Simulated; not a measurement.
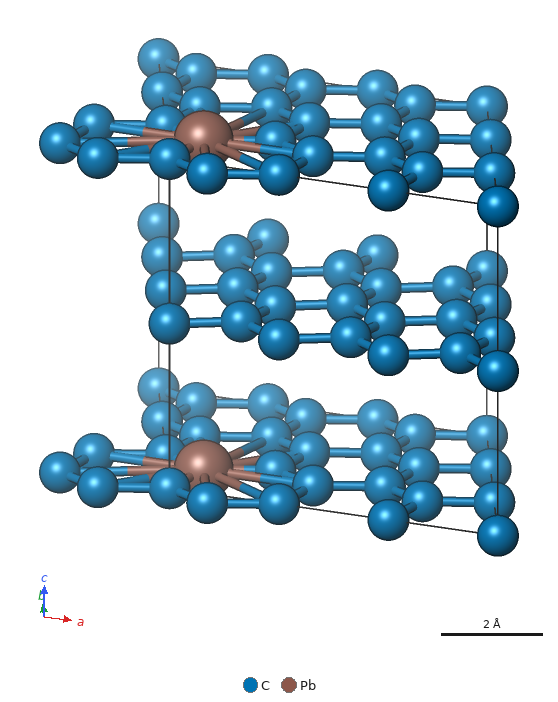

The structure as given in the input (ball-and-stick view of the cell of the calculation, seen at an oblique angle; bonded neighbours outside the cell are drawn too).

Run report: PbC₃₅ (charge −2), field-gradient calculation (part 1 of 2)

System: PbC₃₅ (defect cell, 36 atoms in the cell, total charge −2).
Method: DFT, PBE, plane-wave PAW, default files, scalar-relativistic, no spin polarisation.

The structure derives from an entry of the Crystallography Open Database. It belongs to a series of runs on one base structure; here: Pb on a C site, charge -2, host positions. Figures and captions count atoms from 1; the log counts them from 0 in places.

## The input
```yaml
crystal:
  lattice:
    - [7.41, 0.0, 0.0]
    - [-3.705, 6.4172482419, 0.0]
    - [0.0, 0.0, 6.79]
  atoms:
    - { symbol: C, position: [0.0, 0.0, 0.0] }
    - { symbol: C, position: [0.0, 0.3333333333, 0.0] }
    - { symbol: C, position: [0.0, 0.6666666667, 0.0] }
    - { symbol: C, position: [0.3333333333, 0.0, 0.0] }
    - { symbol: C, position: [0.3333333333, 0.3333333333, 0.0] }
    - { symbol: C, position: [0.3333333333, 0.6666666667, 0.0] }
    - { symbol: C, position: [0.6666666667, 0.0, 0.0] }
    - { symbol: C, position: [0.6666666667, 0.3333333333, 0.0] }
    - { symbol: C, position: [0.6666666667, 0.6666666667, 0.0] }
    - { symbol: C, position: [0.0, 0.0, 0.5] }
    - { symbol: C, position: [0.0, 0.3333333333, 0.5] }
    - { symbol: C, position: [0.0, 0.6666666667, 0.5] }
    - { symbol: C, position: [0.3333333333, 0.0, 0.5] }
    - { symbol: C, position: [0.3333333333, 0.3333333333, 0.5] }
    - { symbol: C, position: [0.3333333333, 0.6666666667, 0.5] }
    - { symbol: C, position: [0.6666666667, 0.0, 0.5] }
    - { symbol: C, position: [0.6666666667, 0.3333333333, 0.5] }
    - { symbol: C, position: [0.6666666667, 0.6666666667, 0.5] }
    - { symbol: Pb, position: [0.1111111111, 0.2222222222, 0.005] }
    - { symbol: C, position: [0.1111111111, 0.5555555556, 0.005] }
    - { symbol: C, position: [0.1111111111, 0.8888888889, 0.005] }
    - { symbol: C, position: [0.4444444444, 0.2222222222, 0.005] }
    - { symbol: C, position: [0.4444444444, 0.5555555556, 0.005] }
    - { symbol: C, position: [0.4444444444, 0.8888888889, 0.005] }
    - { symbol: C, position: [0.7777777778, 0.2222222222, 0.005] }
    - { symbol: C, position: [0.7777777778, 0.5555555556, 0.005] }
    - { symbol: C, position: [0.7777777778, 0.8888888889, 0.005] }
    - { symbol: C, position: [0.2222222222, 0.1111111111, 0.505] }
    - { symbol: C, position: [0.2222222222, 0.4444444444, 0.505] }
    - { symbol: C, position: [0.2222222222, 0.7777777778, 0.505] }
    - { symbol: C, position: [0.5555555556, 0.1111111111, 0.505] }
    - { symbol: C, position: [0.5555555556, 0.4444444444, 0.505] }
    - { symbol: C, position: [0.5555555556, 0.7777777778, 0.505] }
    - { symbol: C, position: [0.8888888889, 0.1111111111, 0.505] }
    - { symbol: C, position: [0.8888888889, 0.4444444444, 0.505] }
    - { symbol: C, position: [0.8888888889, 0.7777777778, 0.505] }
total_charge: -2
kpoints:
  mp_grid: { grid: [3, 3, 3] }
scf:
  occupations: { method: fermi_dirac, width: 0.01 }
hamiltonian:
  xc: pbe
  pseudopotentials: { kind: paw }
output:
  forces: true
  stress: true
  populations: true
  efg: { contact_densities: true }
```

Run as:
```bash
dft run input.yaml --threads 1 --pin off --max-ram 2560MiB --backend cpu --events-out ev --progress --plain --runs-dir out
```

## Output
```
Pb: output.efg is read without spin–orbit coupling, which moves field gradients at and beside such atoms by some per cent and up to a factor of two; PAW files take it under magnetization.noncollinear and magnetization.spin_orbit
Engine: dft, aarch64-unknown-linux-gnu
Pseudopotentials: kind: paw
Pseudopotential: C, paw, valence charge 4, recommended cutoff 420 eV (normal), C.paw
Pseudopotential: Pb, paw, valence charge 14, recommended cutoff 420 eV (normal), Pb.paw
Functional definition: PBE
  parameter kappa = 0.804
  parameter beta = 0.06672455060314922
  exchange = pbe_x(kappa = kappa, mu = beta*pi^2/3)
  correlation = pbe_c(beta = beta)
Crystal: 36 atoms, lattice volume = 322.877 Å³
Basis set: ecut = 420 eV, 6299 PW (Γ), exchange–correlation on 100×100×96 points (8 copies of the dense FFT grid, shifted against one another)
Bands: 114, of which v1, the nominal top of the filled ones, is band 78 counted from 1 (77 counted from 0)
Symmetry: 6 space group operations
Space group: P3m1 (ITA 156), of the structure as read, at distance tolerance 6.9e-5 Å
k-points: 7 of 27 (time reversal used)
Non-local potential: C, projectors of the file, l = 0: 2, l = 1: 2, l = 2: 1
Non-local potential: Pb, projectors of the file, l = 0: 2, l = 1: 2, l = 2: 2, l = 3: 2
PAW form: soft (Blöchl's): semilocal exchange-correlation on the pseudo side does not see the compensation charge
PAW one-centre angular grid: C, 110 points (default); XC on 64 Gauss nodes
PAW one-centre angular grid: Pb, 590 points (default); XC on 64 Gauss nodes
Initial density: superposition of atomic densities (neutral atoms scaled as one to the charged cell's electrons: chi_scale 0, normalization atom), corrected by the library's trained network
Initial wavefunctions: pseudopotential atomic-orbital guess
Functional: x = pbe(κ = 0.804, μ = 0.2195149727645171), c = pbe(β = 0.06672455060314922)
SCF iter   1: F=—  HF=-20626.387174 eV  |F-HF|=—  |Δ(HF+E_count)|=         —  Δρ=1.91e-2  dr2=1.09e0  ethr=1.77e-3  ⟨swp⟩=15.3  Hψ=7495  notcnv=0  defer=132
preconditioner: auto → Kerker (q_TF=auto, 2.417 Å⁻¹)  [metal: Δε(μ)=0.006 eV  Ē_g=16.124 eV  σ=0.010 eV  W_gap=0.14  n_scr=70 (ndim 8)  ℏωp=25.8 eV  f_vac=0.008  D(μ)=39.48/eV (n_scr^D=574)]
SCF iter   2: F=—  HF=-20626.148519 eV  |F-HF|=—  |Δ(HF+E_count)|=   2.39e-1  Δρ=9.48e-3  dr2=3.04e-1  ethr=6.97e-4  ⟨swp⟩=3.3  Hψ=1593  notcnv=0  defer=172
SCF iter   3: F=—  HF=-20626.066879 eV  |F-HF|=—  |Δ(HF+E_count)|=   8.16e-2  Δρ=2.14e-3  dr2=2.46e-2  ethr=1.95e-4  ⟨swp⟩=3.7  Hψ=1562  notcnv=0  defer=184
SCF iter   4: F=—  HF=-20626.064037 eV  |F-HF|=—  |Δ(HF+E_count)|=   2.84e-3  Δρ=1.03e-3  dr2=7.74e-3  ethr=1.58e-5  ⟨swp⟩=3.7  Hψ=1676  notcnv=0  defer=184
SCF iter   5: F=—  HF=-20626.063489 eV  |F-HF|=—  |Δ(HF+E_count)|=   5.48e-4  Δρ=4.75e-4  dr2=1.34e-3  ethr=4.96e-6  ⟨swp⟩=3.4  Hψ=1414  notcnv=0  defer=184
SCF iter   6: F=—  HF=-20626.063748 eV  |F-HF|=—  |Δ(HF+E_count)|=   2.60e-4  Δρ=2.70e-4  dr2=4.08e-4  ethr=8.59e-7  ⟨swp⟩=3.1  Hψ=1600  notcnv=0  defer=184
SCF iter   7: F=—  HF=-20626.063783 eV  |F-HF|=—  |Δ(HF+E_count)|=   3.47e-5  Δρ=9.76e-5  dr2=5.46e-5  ethr=2.61e-7  ⟨swp⟩=3.0  Hψ=1380  notcnv=0  defer=184
SCF iter   8: F=—  HF=-20626.063933 eV  |F-HF|=—  |Δ(HF+E_count)|=   1.50e-4  Δρ=4.80e-5  dr2=1.68e-5  ethr=3.50e-8  ⟨swp⟩=3.0  Hψ=1505  notcnv=0  defer=184
SCF iter   9: F=—  HF=-20626.063932 eV  |F-HF|=—  |Δ(HF+E_count)|=   1.13e-6  Δρ=1.68e-5  dr2=2.03e-6  ethr=1.08e-8  ⟨swp⟩=3.0  Hψ=1454  notcnv=0  defer=184
SCF iter  10: F=—  HF=-20626.063933 eV  |F-HF|=—  |Δ(HF+E_count)|=   3.02e-7  Δρ=1.08e-5  dr2=4.39e-7  ethr=1.30e-9  ⟨swp⟩=3.0  Hψ=1474  notcnv=0  defer=184
SCF iter  11: F=-20626.063933 eV  HF=-20626.063933 eV  |F-HF|=1.59e-8  |Δ(HF+E_count)|=   6.43e-8  Δρ=3.54e-6  dr2=5.80e-8  ethr=6.41e-11  ⟨swp⟩=27.4  Hψ=8665  notcnv=0
SCF 1 converged in 11 iterations: F = -20626.063933 eV  dr2 = 5.80e-8
  greatest PAW one-centre occupation: 0.999 electrons in one spin orbital (limit 2), on the Pb atom at site 18 (counted from 0), in its partial waves of l = 2
```

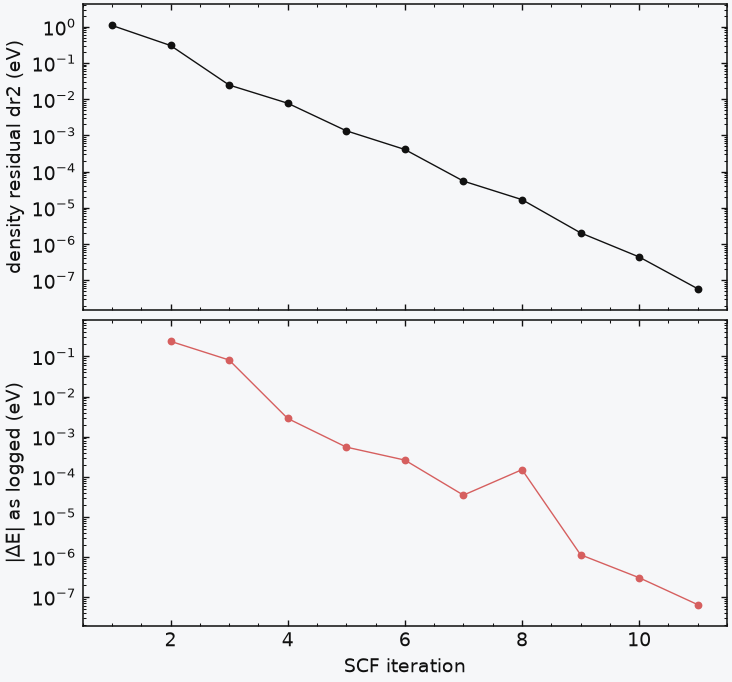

Convergence of the self-consistent field: density residual dr2 and size of the energy change against the SCF iteration. The residual falls at every step.

```
SCF converged after 11 iterations
Free energy (F): -20626.063933 eV
Harris-Foulkes:  -20626.063933 eV  (|F-HF|=1.59e-8)
Internal energy: -20626.051179 eV  (E = F + TS)
E sigma→0 (E₀):  -20626.057556 eV
Entropy (-TS):   -0.012754 eV (-0.354 meV/atom)
Fermi energy:    9.313635 eV
--- Per-component energies (eV) ---
  E_band       = -280.404813
  E_kinetic    = 3611.775854
  E_local      = -7190.788700  (includes V_loc(G=0)·N_el)
  E_nonlocal   = 1335.837407
  E_hartree    = 2413.504539
  E_xc         = -1946.036820
  E_vxc        = -2271.177183  (∫ρ·V_xc dr)
  E_paw        = -13897.898676  (= ΣΔE_a)
  E_vpaw       = -593.054122  (= ΣTr[D̂ρ^β])
  E_aug_tail   = 0.000320  (compensation charges beyond the density's cutoff)
  E_ewald      = -4952.445102
  E_smearing   = -0.012754  (= −TS)
  E_closure    = 0.000000  (closes the sum)
  E_deformation_potential = -29.538269  (in the stress; not in F)
  Σ components = -20626.063933   (vs F -20626.063933, Δ=0.00e0)
--- Forces (eV/Å), atoms counted from 1 ---
  atom   1  C      0.00000000   -59.09654194    -0.71596814
  atom   2  C    -51.17910660    29.54827097    -0.71596814
  atom   3  C      0.47038603     0.27157750     0.56391852
  atom   4  C      0.05357393    -0.03093092     0.52652204
  atom   5  C     51.17910660    29.54827097    -0.71596814
  atom   6  C      0.00000000     0.06186185     0.52652204
  atom   7  C     -0.05357393    -0.03093092     0.52652204
  atom   8  C      0.00000000    -0.54315500     0.56391852
  atom   9  C     -0.47038603     0.27157750     0.56391852
  atom  10  C      0.00000000    -0.07777461     0.51362157
  atom  11  C     -0.06735479     0.03888730     0.51362157
  atom  12  C      0.02271314     0.01311344     0.52837519
  atom  13  C      0.05110642    -0.02950630     0.52378677
  atom  14  C      0.06735479     0.03888730     0.51362157
  atom  15  C      0.00000000     0.05901261     0.52378677
  atom  16  C     -0.05110642    -0.02950630     0.52378677
  atom  17  C      0.00000000    -0.02622688     0.52837519
  atom  18  C     -0.02271314     0.01311344     0.52837519
  atom  19  Pb     0.00000000    -0.00000000     3.39523424
  atom  20  C     -2.00191713     0.90779008    -0.57638515
  atom  21  C     -0.21478929    -2.18760613    -0.57638515
  atom  22  C      1.78712783     1.27981605    -0.57638515
  atom  23  C      2.00191713     0.90779008    -0.57638515
  atom  24  C      0.00000000     0.00000000    -0.51845770
  atom  25  C     -1.78712783     1.27981605    -0.57638515
  atom  26  C      0.00000000     0.00000000    -0.53827257
  atom  27  C      0.21478929    -2.18760613    -0.57638515
  atom  28  C      0.05979253    -0.03452123    -0.51407173
  atom  29  C      0.00000000     0.06904246    -0.51407173
  atom  30  C     -0.01593996    -0.00920294    -0.52634294
  atom  31  C      0.00000000     0.01840588    -0.52634294
  atom  32  C      0.03695295     0.02133480    -0.52657643
  atom  33  C      0.01593996    -0.00920294    -0.52634294
  atom  34  C     -0.05979253    -0.03452123    -0.51407173
  atom  35  C     -0.03695295     0.02133480    -0.52657643
  atom  36  C      0.00000000    -0.04266959    -0.52657643
  max |Σ_I F_I| component: 1.23e-5 eV/Å
--- Stress (GPa, compression-positive) ---
       68.453954       0.000000       0.000000
        0.000000      68.453954      -0.000000
        0.000000      -0.000000      -0.050469
  P = ⅓ Tr σ = 45.6191 GPa (456.191 kbar)
```

Time and hardware: the run behind this (36 atoms in its input) needed 68 s (wall time) on one thread of Arm Neoverse V1. The machine was shared, and the program was a development build.
